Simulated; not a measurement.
Input file:

```
crystal:
  lattice:
    - [7.64503054, 0.0, 0.0]
    - [0.0, 7.64503054, 0.0]
    - [0.0, 0.0, 3.53747743]
  atoms:
    - { symbol: Lu, position: [0.82833154, 0.32833154, 0.5] }
    - { symbol: Lu, position: [0.67166846, 0.82833154, 0.5] }
    - { symbol: Lu, position: [0.32833154, 0.17166846, 0.5] }
    - { symbol: Lu, position: [0.17166846, 0.67166846, 0.5] }
    - { symbol: In, position: [0.0, 0.0, 0.0] }
    - { symbol: In, position: [0.5, 0.5, 0.0] }
    - { symbol: Pd, position: [0.12856543, 0.37143457, 0.0] }
    - { symbol: Pd, position: [0.37143457, 0.87143457, 0.0] }
    - { symbol: Pd, position: [0.62856543, 0.12856543, 0.0] }
    - { symbol: Pd, position: [0.87143457, 0.62856543, 0.0] }
basis:
  ecutwfc: 420
  fft_grid_basis: typed
kpoints:
  mp_grid: { grid: [6, 6, 10] }
hamiltonian:
  xc: pbe
  pseudopotentials: { kind: paw }
scf:
  occupations: { method: gaussian, width: 0.05 }
output:
  forces: true
  stress: true
  eigenvalues: true
  bader: true
  write_density: true
  volumetric_format: npy
  elf: true
```

Command:

```sh
dft run input.yaml --threads 2 --pin off --max-ram 4096MiB --backend cpu --events-out ev --progress --plain --runs-dir out
```

The picture shows the conventional cell (a = 7.65 Å, b = 7.65 Å, c = 3.54 Å, α = 90.00°, β = 90.00°, γ = 90.00°).

Space group P4/mbm; the calculation finds a residual pressure of about 3 GPa at this fixed cell. The cell comes from a database of computed structures, not from a measurement.

Computed with an electronic-structure code, DFT PBE, scalar-relativistic, plane waves, PAW.

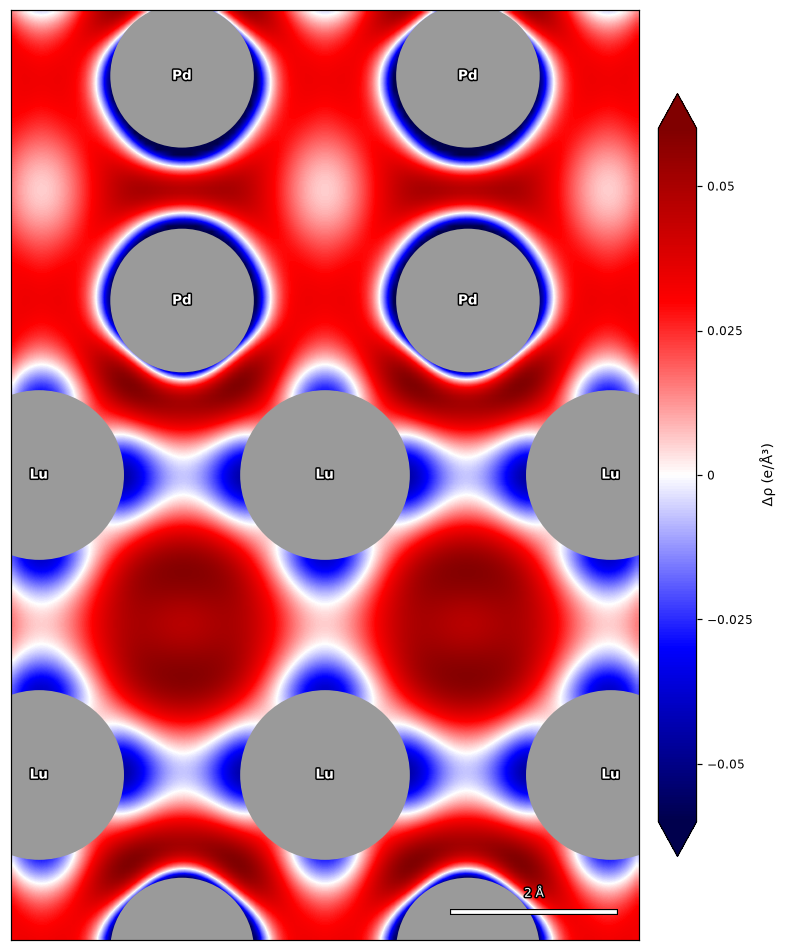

Lu₂InPd₂. Bonding charge density, ρ(crystal) − Σ ρ(neutral atoms): a map on the (110) plane of the conventional cell, with grey discs over the atomic cores. Cores are masked to 1.0 Å (Lu), 0.9 Å (In) and 0.9 Å (Pd).

Core electrons are frozen (PAW), so the fields are smoothed inside the atomic spheres.

### What does the deformation density say about the bonding?

Pd–Pd (2.78 Å): Δρ is +0.05 e/Å³ at the midpoint. Lu–Pd (2.79 Å): Δρ is +0.05 e/Å³ at the midpoint. In–Pd (3.00 Å): Δρ is +0.04 e/Å³ at the midpoint (this contact isn't in the plane drawn). In–Lu (3.34 Å): Δρ is +0.006 e/Å³ at the midpoint (this contact isn't in the plane drawn). Over the whole cell, outside the masked cores, the largest gain, 0.06 e/Å³, lies 1.3 Å from a palladium nucleus and 1.5 Å from a lutetium one, and the largest loss lies at the edge of the masked core of Pd. The rearranged charge, half the integral of |Δρ|, is about 0.29 e an atom. Bader charges: Lu +1.52, In −0.37 and Pd −1.34 e. Among metals such charges hang on how the charge between the atoms is shared out.

### Does the calculation give a gap?

It is metallic at this level of theory.

Run time: 3.1 min on 2 threads of Arm Neoverse N1, on a shared host, peak memory 1.2 GiB.
